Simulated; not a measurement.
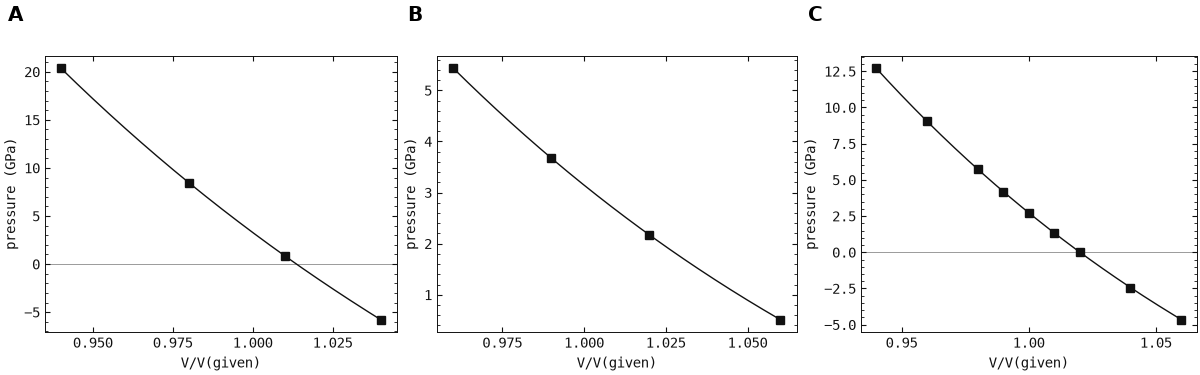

Each panel shows the pressure against V/V(given) for one of these solids: BAs, F-43m (No. 216), 13.6 Å³/atom; BN, P6_3/mmc (No. 194), 9.0 Å³/atom; InSb, F-43m (No. 216), 34.0 Å³/atom.

Calculation: periodic Kohn-Sham DFT of a crystal at fixed atoms, scaled to the stated factor times the given cell; pressure positive in compression. Level: PBE.

> Match the panels to the solids.

A is BN (pressure from −5.8 GPa to 20.4 GPa); B is InSb (pressure from 0.514 GPa to 5.434 GPa); C is BAs (pressure from −4.7 GPa to 12.7 GPa).

For BN, limits of the calculation: the atomic fractions, and in a volume scan the shape, are frozen while scaling, which makes layered, chain and framework solids too stiff.

For InSb, limits of the calculation: no spin-orbit coupling on heavy atoms; small gap, it may come from the mesh; the volumes run don't bracket the minimum of the energy, so any equilibrium value is extrapolated.

Time and hardware: 17 timed runs behind this (inputs of 2 to 4 atoms) needed 5 to 15 s of wall time each (median 7.2 s), on one thread of Arm Neoverse V1 or Intel Xeon Platinum 8488C (Sapphire Rapids). The hosts were shared, and the program was a development build.
